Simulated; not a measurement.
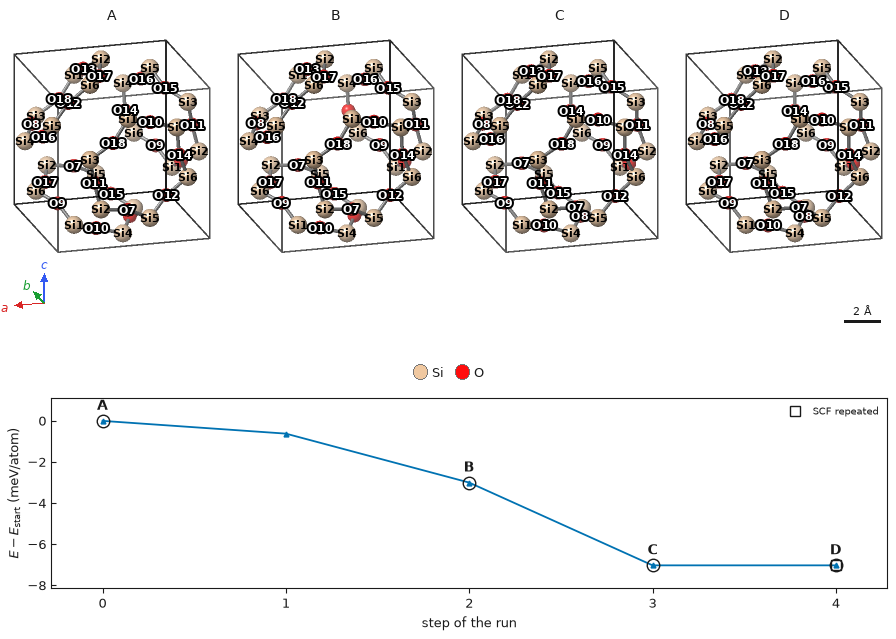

Frames of a relaxation of solid SiO2 (set up in I-43m), marked on the history of the run. A ball-and-stick model of the conventional cell (2 times the calculation's cell), seen from a free direction. Lengths and directions refer to the drawn axes.

Computed with an electronic-structure code, DFT, PBE, plane-wave PAW, default files, scalar-relativistic, frozen cores. Settings: plane-wave cutoff 420 eV; k-point mesh 4 × 4 × 4; occupations fermi dirac; smearing width 0.02 eV; no spin polarisation; potentials kind: paw, frozen_core: stored; atoms relaxed in a fixed cell; force threshold 0.02 eV/Å; at most 60 steps.

> Describe the path.

The largest moves, 0.15 Å, are those of 12 atoms (O7, O8, O9, O10 and others). O7 goes along +c. Si stays in place. The cell doesn't change. Near-neighbour distances that change, for instance: Si1–O10 1.607 → 1.625 Å. Bond angles that change, for instance: Si4–O16–Si5 157.6° → 151.9°. The space group stays I-43m (No. 217). The energy falls by 7.0 meV per atom in 3 accepted moves (4 points after the start). The largest force component goes from 0.15 to 0.0065 eV/Å. 1 step only repeated the SCF at the same geometry. Cost: 29 s on 1 thread of AMD EPYC 9R14 (Zen 4), on a shared host, peak memory 0.65 GiB. From step 0 to 2: O atoms move most (0.04 Å), energy −3.0 meV per atom. From step 2 to 3: O atoms move most (0.12 Å), energy −4.0 meV per atom. From step 3 to 4: energy 0.0 meV per atom.

| step | E − E(0), meV/atom | largest force component, eV/Å | note |
| --- | --- | --- | --- |
| 0 | 0.00 | 0.1487 |  |
| 1 | -0.62 | 0.1220 |  |
| 2 | -3.00 | 0.0629 |  |
| 3 | -7.03 | 0.0065 |  |
| 4 | -7.03 | 0.0065 | same geometry, SCF repeated |
